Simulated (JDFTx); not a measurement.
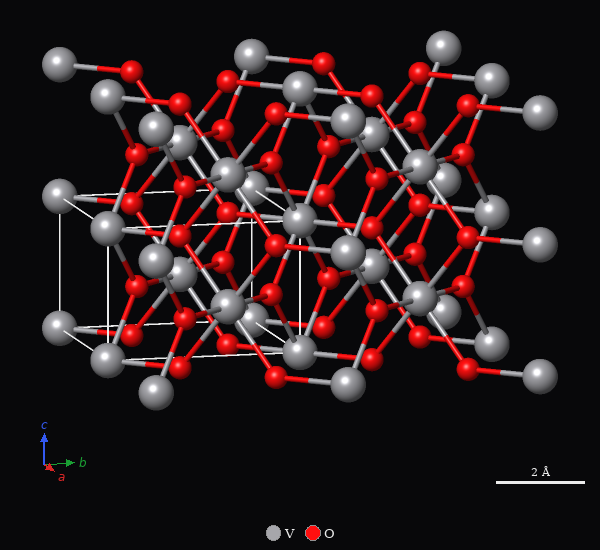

Figure 1. The input geometry (ball-and-stick view of the cell of the calculation, repeated 2 × 2 × 2, seen slightly off an axis). An atom can appear more than once, as a periodic image. Near neighbours in the periodic cell (some may lie outside the picture): V has 6 O at 1.91 to 1.99 Å; O has 3 V at 1.91 to 1.99 Å.

Geometry relaxation, with input and output: VO₂ (part 1 of 3)

- system: VO₂ (P4₂/mnm, 6 atoms in the cell)
- method: Kohn-Sham DFT of a periodic cell, RPBE, PseudoDojo-SR-PBE-0.5-standard, spin-polarised (JDFTx 1.7.0 (patched build))

The structure derives from a Materials Project entry.

**The program's output**
```
*************** JDFTx 1.7.0 (patched build) ***************

Input parsed successfully to the following command list (including defaults):
[... the input with its defaults ...]

---------- Setting up symmetries ----------

Found 16 point-group symmetries of the bravais lattice
Found 16 space-group symmetries with basis
Applied RMS atom displacement 7.62993e-17 bohrs to make symmetries exact.

---------- Initializing the Grid ----------
R =
[      8.51738            0            0  ]
[            0      8.51738            0  ]
[            0            0      5.75318  ]
unit cell volume = 417.368
G =
[    0.73769          0          0  ]
[          0    0.73769          0  ]
[          0          0    1.09212  ]
Minimum fftbox size, Smin = [  72  72  48  ]
Chosen fftbox size, S = [  72  72  48  ]

---------- Initializing tighter grid for wavefunction operations ----------
R =
[      8.51738            0            0  ]
[            0      8.51738            0  ]
[            0            0      5.75318  ]
unit cell volume = 417.368
G =
[    0.73769          0          0  ]
[          0    0.73769          0  ]
[          0          0    1.09212  ]
Minimum fftbox size, Smin = [  52  52  36  ]
Chosen fftbox size, S = [  54  54  36  ]

---------- Exchange Correlation functional ----------
Initialized LibXC exchange functional 'Hammer, Hansen, and Norskov'
Initialized LibXC correlation functional 'Perdew, Burke & Ernzerhof'

---------- Setting up pseudopotentials ----------
Width of ionic core gaussian charges (only for fluid interactions / plotting) set to 0

Reading pseudopotential file 'pseudo/V.upf':
  'V' pseudopotential, 'PBE' functional
  Generated using ONCVPSP code by D. R. Hamann
  13 valence electrons, 4 orbitals, 6 projectors, 1001 radial grid points, with lMax = 2
    3S    l: 0   occupation:  2.0   eigenvalue: -2.581105
    3P    l: 1   occupation:  6.0   eigenvalue: -1.618486
    3D    l: 2   occupation:  3.0   eigenvalue: -0.189795
    4S    l: 0   occupation:  2.0   eigenvalue: -0.172804
  Core radius for overlap checks: 1.61 bohrs.

Reading pseudopotential file 'pseudo/O.upf':
  'O' pseudopotential, 'PBE' functional
  Generated using ONCVPSP code by D. R. Hamann
  6 valence electrons, 2 orbitals, 5 projectors, 936 radial grid points, with lMax = 2
    2S    l: 0   occupation:  2.0   eigenvalue: -0.880572
    2P    l: 1   occupation:  4.0   eigenvalue: -0.331869
  Core radius for overlap checks: 1.39 bohrs.

Initialized 2 species with 6 total atoms.

Folded 1 k-points by 2x2x4 to 16 k-points.

---------- Setting up k-points, bands, fillings ----------
Reduced to 9 k-points under symmetry.
Computing the number of bands and number of electrons
Calculating initial fillings.
nElectrons:  50.000000   nBands: 36   nStates: 18

----- Setting up reduced wavefunction bases (one per k-point) -----
average nbasis = 5424.438 , ideal nbasis = 5426.096

---------- Setting up ewald sum ----------
Optimum gaussian width for ewald sums = 2.211692 bohr.
Real space sum over 891 unit cells with max indices [  4  4  5  ]
Reciprocal space sum over 2475 terms with max indices [  7  7  5  ]

---------- Allocating electronic variables ----------
Initializing wave functions:  linear combination of atomic orbitals
V (M=2) pseudo-atom majority spin occupations:   s ( 1 0 )  p ( 3 )  d ( 3.5 )
V (M=2) pseudo-atom minority spin occupations:   s ( 1 0 )  p ( 3 )  d ( 1.5 )
O pseudo-atom occupations:   s ( 2 )  p ( 4 )
	FillingsUpdate:  mu: +1.528525980  nElectrons: 50.000000  magneticMoment: [ Abs: 0.47090  Tot: +0.46934 ]
LCAOMinimize: Iter:   0  F: -183.3498589627003241  |grad|_K:  3.153e-02  alpha:  1.000e+00
	FillingsUpdate:  mu: +0.682959262  nElectrons: 50.000000  magneticMoment: [ Abs: 0.37037  Tot: +0.36934 ]
LCAOMinimize: Iter:   1  F: -199.8633939072839780  |grad|_K:  2.304e-02  alpha:  6.873e-01  linmin:  1.385e-01  cgtest: -1.124e+00
LCAOMinimize: 	Bad step direction: g.d > 0.
[... 73 lines of inner loops ...]
LCAOMinimize: Iter:  26  F: -207.0351598066885686  |grad|_K:  4.160e-06  alpha:  6.045e-01  linmin:  3.013e-05  cgtest:  1.103e-05
	FillingsUpdate:  mu: +0.400850914  nElectrons: 50.000000  magneticMoment: [ Abs: 2.94024  Tot: +2.00000 ]
LCAOMinimize: Iter:  27  F: -207.0351598635624555  |grad|_K:  1.553e-06  alpha:  2.669e-01  linmin:  4.768e-05  cgtest: -1.573e-04
LCAOMinimize: Converged (|Delta F|<1.000000e-06 for 2 iters).

--------- Lattice Minimization ---------

-------- Electronic minimization -----------
Will mix electronic density at each iteration.
	FillingsUpdate:  mu: +0.400850914  nElectrons: 50.000000  magneticMoment: [ Abs: 2.94024  Tot: +2.00000 ]
	FillingsUpdate:  mu: +0.397005011  nElectrons: 50.000000  magneticMoment: [ Abs: 2.94024  Tot: +2.00000 ]
SCF: Cycle:  0   F: -207.179573994773364   dF: -1.444e-01   |Residual|: 2.589e-01   |deigs|: 1.784e-02
	FillingsUpdate:  mu: +0.395519376  nElectrons: 50.000000  magneticMoment: [ Abs: 2.89100  Tot: +2.00000 ]
SCF: Cycle:  1   F: -207.184888725053156   dF: -5.315e-03   |Residual|: 1.347e-01   |deigs|: 2.111e-02
	FillingsUpdate:  mu: +0.372679792  nElectrons: 50.000000  magneticMoment: [ Abs: 2.71002  Tot: +2.00000 ]
SCF: Cycle:  2   F: -207.204519062492892   dF: -1.963e-02   |Residual|: 1.004e-01   |deigs|: 2.047e-02
	FillingsUpdate:  mu: +0.373044038  nElectrons: 50.000000  magneticMoment: [ Abs: 2.74262  Tot: +2.00000 ]
SCF: Cycle:  3   F: -207.215488688783154   dF: -1.097e-02   |Residual|: 1.704e-02   |deigs|: 4.794e-03
	FillingsUpdate:  mu: +0.374182163  nElectrons: 50.000000  magneticMoment: [ Abs: 2.78567  Tot: +2.00000 ]
SCF: Cycle:  4   F: -207.215525259698666   dF: -3.657e-05   |Residual|: 7.207e-03   |deigs|: 1.518e-03
	FillingsUpdate:  mu: +0.374321372  nElectrons: 50.000000  magneticMoment: [ Abs: 2.79202  Tot: +2.00000 ]
SCF: Cycle:  5   F: -207.215535409307051   dF: -1.015e-05   |Residual|: 2.294e-03   |deigs|: 2.499e-04
	FillingsUpdate:  mu: +0.374310771  nElectrons: 50.000000  magneticMoment: [ Abs: 2.79007  Tot: +2.00000 ]
SCF: Cycle:  6   F: -207.215536984808978   dF: -1.576e-06   |Residual|: 1.271e-03   |deigs|: 1.254e-04
	FillingsUpdate:  mu: +0.374324151  nElectrons: 50.000000  magneticMoment: [ Abs: 2.79050  Tot: +2.00000 ]
SCF: Cycle:  7   F: -207.215537405814388   dF: -4.210e-07   |Residual|: 8.263e-04   |deigs|: 3.462e-05
	FillingsUpdate:  mu: +0.374349053  nElectrons: 50.000000  magneticMoment: [ Abs: 2.79207  Tot: +2.00000 ]
SCF: Cycle:  8   F: -207.215537452178978   dF: -4.636e-08   |Residual|: 3.452e-04   |deigs|: 4.411e-05
	FillingsUpdate:  mu: +0.374334419  nElectrons: 50.000000  magneticMoment: [ Abs: 2.79154  Tot: +2.00000 ]
SCF: Cycle:  9   F: -207.215537523637323   dF: -7.146e-08   |Residual|: 1.479e-04   |deigs|: 2.573e-05
	FillingsUpdate:  mu: +0.374343096  nElectrons: 50.000000  magneticMoment: [ Abs: 2.79157  Tot: +2.00000 ]
SCF: Cycle: 10   F: -207.215537534937312   dF: -1.130e-08   |Residual|: 5.479e-05   |deigs|: 1.018e-05
	FillingsUpdate:  mu: +0.374350378  nElectrons: 50.000000  magneticMoment: [ Abs: 2.79167  Tot: +2.00000 ]
SCF: Cycle: 11   F: -207.215537537872791   dF: -2.935e-09   |Residual|: 2.532e-05   |deigs|: 7.549e-06
	FillingsUpdate:  mu: +0.374352507  nElectrons: 50.000000  magneticMoment: [ Abs: 2.79171  Tot: +2.00000 ]
SCF: Cycle: 12   F: -207.215537538822133   dF: -9.493e-10   |Residual|: 1.610e-05   |deigs|: 2.340e-06
	FillingsUpdate:  mu: +0.374352225  nElectrons: 50.000000  magneticMoment: [ Abs: 2.79173  Tot: +2.00000 ]
SCF: Cycle: 13   F: -207.215537539137017   dF: -3.149e-10   |Residual|: 7.304e-06   |deigs|: 9.407e-07
SCF: Converged (|Delta E|<1.000000e-09 for 2 iters).

Setting wave functions to eigenvectors of Hamiltonian
# Lattice vectors:
R =
[      8.51738            0            0  ]
[            0      8.51738            0  ]
[            0            0      5.75318  ]
unit cell volume = 417.368

# Strain tensor in Cartesian coordinates:
[            0            0            0  ]
[            0            0            0  ]
[            0            0            0  ]

# Stress tensor in Cartesian coordinates [Eh/a0^3]:
[ -2.98231e-05            0            0  ]
[            0 -2.98231e-05            0  ]
[            0            0  0.000535815  ]

# Ionic positions in lattice coordinates:
ion V   0.500000000000000   0.500000000000000   0.500000000000000 1
ion V   0.000000000000000   0.000000000000000   0.000000000000000 1
ion O   0.200358000000000   0.799642000000000   0.500000000000000 1
ion O   0.799642000000000   0.200358000000000   0.500000000000000 1
ion O   0.700358000000000   0.700358000000000   0.000000000000000 1
ion O   0.299642000000000   0.299642000000000   0.000000000000000 1

# Forces in Cartesian coordinates:
force V  -0.000000000000000  -0.000000000000000   0.000000000000000 1
force V  -0.000000000000000   0.000000000000000   0.000000000000000 1
force O  -0.001999441202422   0.001999441202421   0.000000000000000 1
force O   0.001999441202422  -0.001999441202422   0.000000000000000 1
force O  -0.001999441202422  -0.001999441202422   0.000000000000000 1
force O   0.001999441202422   0.001999441202422   0.000000000000000 1

# Energy components:
   Eewald =     -147.0959379538971916
       EH =       51.8861172308118768
     Eloc =     -174.8770942544892932
      Enl =       -8.5628774631054885
      Exc =      -39.5835883149444925
 Exc_core =        6.8531745247298748
       KE =      104.1662163634344438
-------------------------------------
     Etot =     -207.2139898674603273
       TS =        0.0015476716766983
-------------------------------------
        F =     -207.2155375391370171

LatticeMinimize: Iter:   0  F: -207.215537539137017  |grad|_K:  3.055e-02

#--- Lowdin population analysis ---
# oxidation-state V +1.406 +1.406
# magnetic-moments V +1.217 +1.217
# oxidation-state O -0.668 -0.668 -0.668 -0.668
# magnetic-moments O -0.113 -0.113 -0.113 -0.113

-------- Electronic minimization -----------
Will mix electronic density at each iteration.
	FillingsUpdate:  mu: +0.374352225  nElectrons: 50.000000  magneticMoment: [ Abs: 2.78180  Tot: +1.99288 ]
	FillingsUpdate:  mu: +0.377288396  nElectrons: 50.000000  magneticMoment: [ Abs: 2.79071  Tot: +2.00000 ]
SCF: Cycle:  0   F: -207.216370214303396   dF: +8.437e-06   |Residual|: 9.046e-03   |deigs|: 6.246e-06
	FillingsUpdate:  mu: +0.376332361  nElectrons: 50.000000  magneticMoment: [ Abs: 2.77637  Tot: +2.00000 ]
SCF: Cycle:  1   F: -207.216349659597398   dF: +2.055e-05   |Residual|: 8.904e-03   |deigs|: 1.126e-03
	FillingsUpdate:  mu: +0.376996806  nElectrons: 50.000000  magneticMoment: [ Abs: 2.78204  Tot: +2.00000 ]
SCF: Cycle:  2   F: -207.216447490533426   dF: -9.783e-05   |Residual|: 3.816e-03   |deigs|: 6.338e-04
	FillingsUpdate:  mu: +0.376906477  nElectrons: 50.000000  magneticMoment: [ Abs: 2.78153  Tot: +2.00000 ]
SCF: Cycle:  3   F: -207.216447943111660   dF: -4.526e-07   |Residual|: 1.253e-03   |deigs|: 1.324e-04
	FillingsUpdate:  mu: +0.376904279  nElectrons: 50.000000  magneticMoment: [ Abs: 2.78293  Tot: +2.00000 ]
SCF: Cycle:  4   F: -207.216448594643566   dF: -6.515e-07   |Residual|: 3.030e-04   |deigs|: 6.909e-05
	FillingsUpdate:  mu: +0.376920865  nElectrons: 50.000000  magneticMoment: [ Abs: 2.78265  Tot: +2.00000 ]
SCF: Cycle:  5   F: -207.216448623509507   dF: -2.887e-08   |Residual|: 1.482e-04   |deigs|: 9.334e-06
	FillingsUpdate:  mu: +0.376926053  nElectrons: 50.000000  magneticMoment: [ Abs: 2.78254  Tot: +2.00000 ]
SCF: Cycle:  6   F: -207.216448630327307   dF: -6.818e-09   |Residual|: 4.889e-05   |deigs|: 4.278e-06
	FillingsUpdate:  mu: +0.376926616  nElectrons: 50.000000  magneticMoment: [ Abs: 2.78257  Tot: +2.00000 ]
SCF: Cycle:  7   F: -207.216448631814217   dF: -1.487e-09   |Residual|: 1.768e-05   |deigs|: 1.305e-06
	FillingsUpdate:  mu: +0.376926861  nElectrons: 50.000000  magneticMoment: [ Abs: 2.78256  Tot: +2.00000 ]
SCF: Cycle:  8   F: -207.216448632336466   dF: -5.222e-10   |Residual|: 8.494e-06   |deigs|: 5.317e-07
	FillingsUpdate:  mu: +0.376926757  nElectrons: 50.000000  magneticMoment: [ Abs: 2.78256  Tot: +2.00000 ]
SCF: Cycle:  9   F: -207.216448632493098   dF: -1.566e-10   |Residual|: 2.918e-06   |deigs|: 3.399e-07
SCF: Converged (|Delta E|<1.000000e-09 for 2 iters).

Setting wave functions to eigenvectors of Hamiltonian
LatticeMinimize: 	Wolfe criterion not satisfied: alpha: 1  (E-E0)/|gdotd0|: -0.976508  gdotd/gdotd0: 0.946462 (taking cubic step)

-------- Electronic minimization -----------
Will mix electronic density at each iteration.
	FillingsUpdate:  mu: +0.376926757  nElectrons: 50.000000  magneticMoment: [ Abs: 2.76274  Tot: +1.98575 ]
	FillingsUpdate:  mu: +0.382863291  nElectrons: 50.000000  magneticMoment: [ Abs: 2.78047  Tot: +2.00000 ]
SCF: Cycle:  0   F: -207.217821116942673   dF: +1.900e-05   |Residual|: 1.510e-02   |deigs|: 2.490e-05
	FillingsUpdate:  mu: +0.381057389  nElectrons: 50.000000  magneticMoment: [ Abs: 2.75536  Tot: +2.00000 ]
SCF: Cycle:  1   F: -207.217746848928243   dF: +7.427e-05   |Residual|: 1.516e-02   |deigs|: 2.082e-03
	FillingsUpdate:  mu: +0.382258052  nElectrons: 50.000000  magneticMoment: [ Abs: 2.76491  Tot: +2.00000 ]
SCF: Cycle:  2   F: -207.218087546777326   dF: -3.407e-04   |Residual|: 4.717e-03   |deigs|: 1.167e-03
	FillingsUpdate:  mu: +0.382164825  nElectrons: 50.000000  magneticMoment: [ Abs: 2.76332  Tot: +2.00000 ]
SCF: Cycle:  3   F: -207.218089006205560   dF: -1.459e-06   |Residual|: 1.386e-03   |deigs|: 1.422e-04
	FillingsUpdate:  mu: +0.382163629  nElectrons: 50.000000  magneticMoment: [ Abs: 2.76474  Tot: +2.00000 ]
SCF: Cycle:  4   F: -207.218089661048595   dF: -6.548e-07   |Residual|: 4.020e-04   |deigs|: 6.370e-05
	FillingsUpdate:  mu: +0.382181932  nElectrons: 50.000000  magneticMoment: [ Abs: 2.76438  Tot: +2.00000 ]
SCF: Cycle:  5   F: -207.218089724990989   dF: -6.394e-08   |Residual|: 2.029e-04   |deigs|: 1.313e-05
	FillingsUpdate:  mu: +0.382190753  nElectrons: 50.000000  magneticMoment: [ Abs: 2.76414  Tot: +2.00000 ]
SCF: Cycle:  6   F: -207.218089744131532   dF: -1.914e-08   |Residual|: 5.675e-05   |deigs|: 7.346e-06
	FillingsUpdate:  mu: +0.382191878  nElectrons: 50.000000  magneticMoment: [ Abs: 2.76416  Tot: +2.00000 ]
SCF: Cycle:  7   F: -207.218089749401486   dF: -5.270e-09   |Residual|: 2.832e-05   |deigs|: 1.735e-06
	FillingsUpdate:  mu: +0.382192026  nElectrons: 50.000000  magneticMoment: [ Abs: 2.76415  Tot: +2.00000 ]
SCF: Cycle:  8   F: -207.218089751405216   dF: -2.004e-09   |Residual|: 1.277e-05   |deigs|: 1.006e-06
	FillingsUpdate:  mu: +0.382191701  nElectrons: 50.000000  magneticMoment: [ Abs: 2.76413  Tot: +2.00000 ]
SCF: Cycle:  9   F: -207.218089751953784   dF: -5.486e-10   |Residual|: 4.389e-06   |deigs|: 6.610e-07
	FillingsUpdate:  mu: +0.382191691  nElectrons: 50.000000  magneticMoment: [ Abs: 2.76413  Tot: +2.00000 ]
SCF: Cycle: 10   F: -207.218089752152906   dF: -1.991e-10   |Residual|: 2.288e-06   |deigs|: 1.717e-07
SCF: Converged (|Delta E|<1.000000e-09 for 2 iters).

Setting wave functions to eigenvectors of Hamiltonian
# Lattice vectors:
R =
[      8.52307            0            0  ]
[            0      8.52307            0  ]
[            0            0      5.68425  ]
unit cell volume = 412.92

# Strain tensor in Cartesian coordinates:
[  0.000668721            0            0  ]
[            0  0.000668721            0  ]
[            0            0   -0.0119807  ]

# Stress tensor in Cartesian coordinates [Eh/a0^3]:
[ -9.21147e-05            0            0  ]
[            0 -9.21147e-05            0  ]
[            0            0  0.000433602  ]

# Ionic positions in lattice coordinates:
ion V   0.500000000000000   0.500000000000000   0.500000000000000 1
ion V   0.000000000000000   0.000000000000000   0.000000000000000 1
ion O   0.199653859248758   0.800346140751242   0.500000000000000 1
ion O   0.800346140751242   0.199653859248758   0.500000000000000 1
ion O   0.699653859248758   0.699653859248758   0.000000000000000 1
ion O   0.300346140751242   0.300346140751242   0.000000000000000 1

# Forces in Cartesian coordinates:
force V   0.000000000000000   0.000000000000000  -0.000000000000000 1
force V   0.000000000000000  -0.000000000000000  -0.000000000000000 1
force O  -0.000699794576960   0.000699794576959  -0.000000000000000 1
force O   0.000699794576959  -0.000699794576959   0.000000000000000 1
force O  -0.000699794576959  -0.000699794576960  -0.000000000000000 1
force O   0.000699794576959   0.000699794576959  -0.000000000000000 1

# Energy components:
   Eewald =     -147.4427598322508857
       EH =       51.8003038593457816
     Eloc =     -174.4845243586261176
      Enl =       -8.5677400422875554
      Exc =      -39.6042878152644278
 Exc_core =        6.8531851388605478
       KE =      104.2289006159316784
-------------------------------------
     Etot =     -207.2169224342909786
       TS =        0.0011673178619208
-------------------------------------
        F =     -207.2180897521529062

LatticeMinimize: Iter:   1  F: -207.218089752152906  |grad|_K:  2.509e-02  alpha:  3.000e+00  linmin: -5.745e-01

#--- Lowdin population analysis ---
# oxidation-state V +1.400 +1.400
# magnetic-moments V +1.209 +1.209
# oxidation-state O -0.665 -0.665 -0.665 -0.665
# magnetic-moments O -0.109 -0.109 -0.109 -0.109
```

Launch command: `jdftx -c 1 -i VO2.in -o VO2.out`.
